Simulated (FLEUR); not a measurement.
**YbS: 5 runs along one coordinate**

System: YbS (Fm-3m, 2 atoms in the cell).
Method: Kohn-Sham DFT of a periodic cell, LDA, all-electron, spin-polarised (FLEUR MaX-R8.1 (later development tree)).

The 5 runs differ only in the geometry, by an even scaling of the cell at fixed fractional positions. The structure derives from an entry of the Crystallography Open Database.

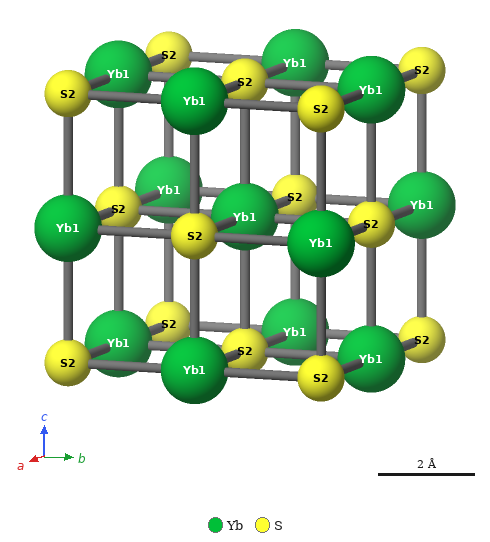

Figure 1. The structure of run 3 (ball-and-stick view of the cell 4 times as large as that of the calculation, set on its symmetry axes, seen slightly off an axis; atoms are numbered from 1 in the order of the input).

**Input of run 3**
```
<?xml version="1.0" encoding="UTF-8" standalone="no"?>
<fleurInput fleurInputVersion="0.39">
   <comment>
      YbS                                                                                                 
   </comment>
   <calculationSetup>
      <cutoffs Kmax="4.76" Gmax="14.7" GmaxXC="14.7" numbands="0"/>
      <scfLoop itmax="60" minDistance="0.00001" maxIterBroyd="15" imix="Anderson" alpha="0.05" precondParam="0.0" spinf="2.0" sdNocoIR="T"/>
      <coreElectrons ctail="T" frcor="F" kcrel="0" coretail_lmax="0"/>
      <xcFunctional name="vwn" relativisticCorrections="F"/>
      <magnetism jspins="2"/>
      <soc l_soc="F" theta="0.0" phi="0.0" spav="F"/>
      <expertModes spex="0" secvar="F"/>
      <geometryOptimization l_f="F" forcealpha="1.0" forcemix="BFGS" epsdisp="0.00001" epsforce="0.00001"/>
      <ldaU l_linMix="F" mixParam="0.05" spinf="1.0"/>
   </calculationSetup>
   <cell>
      <bzIntegration valenceElectrons="30.0" mode="hist" fermiSmearingEnergy="0.00183747">
         <kPointListSelection listName="default-1"/>
         <!-- k-points included here -->
         <xi:include xmlns:xi="http://www.w3.org/2001/XInclude" href="kpts.xml"> </xi:include>
      </bzIntegration>
      <!-- symmetry operations included here -->
      <xi:include xmlns:xi="http://www.w3.org/2001/XInclude" href="sym.xml"> </xi:include>
      <bulkLattice scale="1.0000000000">
         <bravaisMatrix>
            <row-1>    0.0000000000000000     5.3639876046770993     5.3639876046770993</row-1>
            <row-2>    5.3639876046770993     0.0000000000000000     5.3639876046770993</row-2>
            <row-3>    5.3639876046770993     5.3639876046770993     0.0000000000000000</row-3>
         </bravaisMatrix>
      </bulkLattice>
   </cell>
   <atomSpecies>
      <species name="Ytterbium 1.001" element="Yb" atomicNumber="70">
         <mtSphere radius="2.66" gridPoints="879" logIncrement="0.015"/>
         <atomicCutoffs lmax="10" lnonsphr="10"/>
         <electronConfig flipSpins="F">
            <coreConfig>(1s1/2) (2s1/2) (2p1/2) (2p3/2) (3s1/2) (3p1/2) (3p3/2) (4s1/2) (3d3/2) (3d5/2) (4p1/2) (4p3/2) (4d3/2) (4d5/2)</coreConfig>
            <valenceConfig>(5s1/2) (5p1/2) (5p3/2) (6s1/2) (4f5/2) (4f7/2)</valenceConfig>
         </electronConfig>
         <energyParameters s="6" p="5" d="5" f="4"/>
         <lo type="SCLO" l="0" n="5" eDeriv="0"/>
         <lo type="HELO" l="1" n="6" eDeriv="0"/>
         <lo type="HELO" l="1" n="6" eDeriv="1"/>
         <lo type="SCLO" l="2" n="5" eDeriv="2"/>
         <lo type="SCLO" l="3" n="4" eDeriv="2"/>
      </species>
      <species name="Sulfur (S)" element="S" atomicNumber="16">
         <mtSphere radius="2.06" gridPoints="705" logIncrement="0.016"/>
         <atomicCutoffs lmax="9" lnonsphr="9"/>
         <electronConfig flipSpins="F">
            <coreConfig>(1s1/2) (2s1/2) (2p1/2) (2p3/2)</coreConfig>
            <valenceConfig>(3s1/2) (3p1/2) (3p3/2)</valenceConfig>
            <stateOccupation state="(3p1/2)" spinUp="0.666667" spinDown="0.666667"/>
            <stateOccupation state="(3p3/2)" spinUp="1.333333" spinDown="1.333333"/>
         </electronConfig>
         <energyParameters s="3" p="3" d="3" f="4"/>
         <lo type="SCLO" l="0" n="3" eDeriv="2"/>
         <lo type="SCLO" l="1" n="3" eDeriv="2"/>
         <lo type="SCLO" l="2" n="3" eDeriv="2"/>
         <lo type="SCLO" l="3" n="4" eDeriv="2"/>
      </species>
   </atomSpecies>
   <atomGroups>
      <atomGroup species="Ytterbium 1.001">
         <relPos label="                   1">1.000/2.000 1.000/2.000 1.000/2.000</relPos>
         <force calculate="T" relaxXYZ="TTT"/>
      </atomGroup>
      <atomGroup species="Sulfur (S)">
         <relPos label="                   2">.0000000000 .0000000000 .0000000000</relPos>
         <force calculate="T" relaxXYZ="TTT"/>
      </atomGroup>
   </atomGroups>
   <output dos="F" band="F" slice="F">
      <checks vchk="F" cdinf="F"/>
      <bandDOS minEnergy="-.5*Htr" maxEnergy="0.5*Htr" sigma="0.015" storeEVData="T"/>
      <vacuumDOS vacdos="F" integ="F" star="F" nstars="0" locx1="0.0" locy1="0.0" locx2="0.0" locy2="0.0" nstm="0" tworkf="0.0"/>
      <unfoldingBand unfoldBand="F" supercellX="1" supercellY="1" supercellZ="1"/>
      <plotting iplot="0" polar="F">
         <plot TwoD="T" vec1="  1.0  0.0  0.0" vec2="  0.0  1.0  0.0" vec3="  0.0  0.0  1.0" zero="  0.0  0.0  0.0" file="plot"/>
      </plotting>
      <chargeDensitySlicing numkpt="0" minEigenval="0.0" maxEigenval="0.0" nnne="0" pallst="F"/>
      <specialOutput eonly="F"/>
      <moessbauerParams electricFieldGradient="T" isomerShift="T" coreHyperfine="T" valenceHyperfine="T"/>
      <magneticCircularDichroism mcd="F" energyLo="-10.0" energyUp="0.0"/>
   </output>
  <!-- We include the file relax.xml here to enable relaxations (see documentation) -->
  <xi:include xmlns:xi="http://www.w3.org/2001/XInclude" href="relax.xml"> <xi:fallback/> </xi:include>
</fleurInput>
```

Command:
```bash
inpgen -f crystal.txt -profile fastHighL; fleur_MPI -warn_only
```

Lattice vectors (Å) and fractional positions of run 3:
```
   0.000000    2.838500    2.838500
   2.838500    0.000000    2.838500
   2.838500    2.838500    0.000000
Yb  0.500000  0.500000  0.500000
S   0.000000  0.000000  0.000000
```

Run 4 has the same physical settings and fractional positions; its lattice vectors (Å) are:
```
   0.000000    2.875853    2.875853
   2.875853    0.000000    2.875853
   2.875853    2.875853    0.000000
```

**Results, with one run withheld**

| run | volume per atom (Å³) | free energy per atom, from the lowest run given (meV) |
| --- | --- | --- |
| 1 | 21.498 | 0.00 |
| 2 | 21.955 | 18.37 |
| 3 | 22.870 | 63.15 |
| 4 | 23.785 | ? |
| 5 | 24.242 | 145.92 |

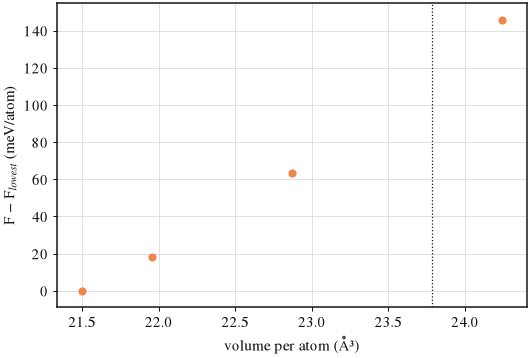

Figure 2. Free energy per atom of the runs given; the dotted line marks run 4.

Fit the runs given and predict run 4.

A quadratic polynomial in V^(−2/3) (the Birch–Murnaghan form), fitted to the 4 runs given, misses them by at most 0.02 meV per atom. With x = V^(−2/3) − 0.12510 Å⁻², it reads F = 48.952 − 13858 x + 5.45e+05 x² (meV per atom). At run 4 it gives 116.57 meV per atom, and the run itself gives 116.59. The fit has no minimum inside this range.

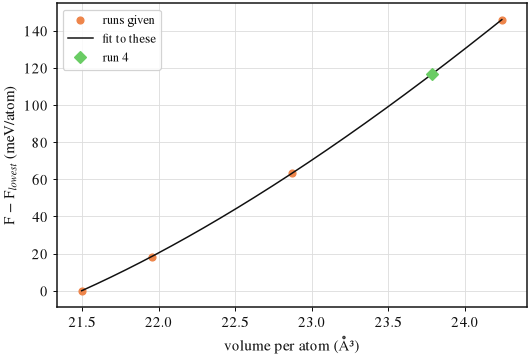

Figure 3. The fit and the withheld run.

**Output (run 4)**
```
Welcome to FLEUR        (www.flapw.de)
      MaX-Release 8.1          (www.max-centre.eu)

 ========== k-point set info ==========
 Selected k-point list: default-1
 k-point list type: mesh
 8 x 8 x 8
 Number of k points: 29

 ------------Calculation Setup---------------------------
 Number of MPI-tasks      :            1
 Number of PE/node        :            1
 Number of OMP-threads    :            1
 Most efficient MPI parallelization for:
           1          29
 Additional eigenvalue parallelization possible
 Number of basis functions:          674
 Approximate size of matrices (H+S) per k-point:         0.007 GB
 --------------------------------------------------------

 Iteration:     1   Distance:      55.27980624 me/bohr^3

 Iteration:     2   Distance:       7.06532527 me/bohr^3

 Iteration:     3   Distance:       6.44859221 me/bohr^3

 Iteration:     4   Distance:       2.75181123 me/bohr^3

 Iteration:     5   Distance:       2.93673017 me/bohr^3

 Iteration:     6   Distance:       1.56249815 me/bohr^3

 Iteration:     7   Distance:       1.35676076 me/bohr^3

 Iteration:     8   Distance:       0.90237215 me/bohr^3

 Iteration:     9   Distance:       0.11901243 me/bohr^3

 Iteration:    10   Distance:       0.02229615 me/bohr^3

 Iteration:    11   Distance:       0.07293298 me/bohr^3

 Iteration:    12   Distance:       0.00052985 me/bohr^3

 Iteration:    13   Distance:       0.00169364 me/bohr^3

 Iteration:    14   Distance:       0.00017089 me/bohr^3

 Iteration:    15   Distance:       0.00020259 me/bohr^3

 Iteration:    16   Distance:       0.00010624 me/bohr^3

 Iteration:    17   Distance:       0.00005197 me/bohr^3

 Iteration:    18   Distance:       0.00001611 me/bohr^3

 Iteration:    19   Distance:       0.00000571 me/bohr^3

 ********************************************************************
 Run finished successfully
 Stop message:
   all done
 ********************************************************************
```

Run times: 5 timed runs behind this (LDA equation of state; inputs of 2 atoms) took 76 to 95 s of wall time each (median 89 s), on one thread of Intel Xeon 6975P-C (Granite Rapids). The hosts were shared with other jobs, which can slow a run.
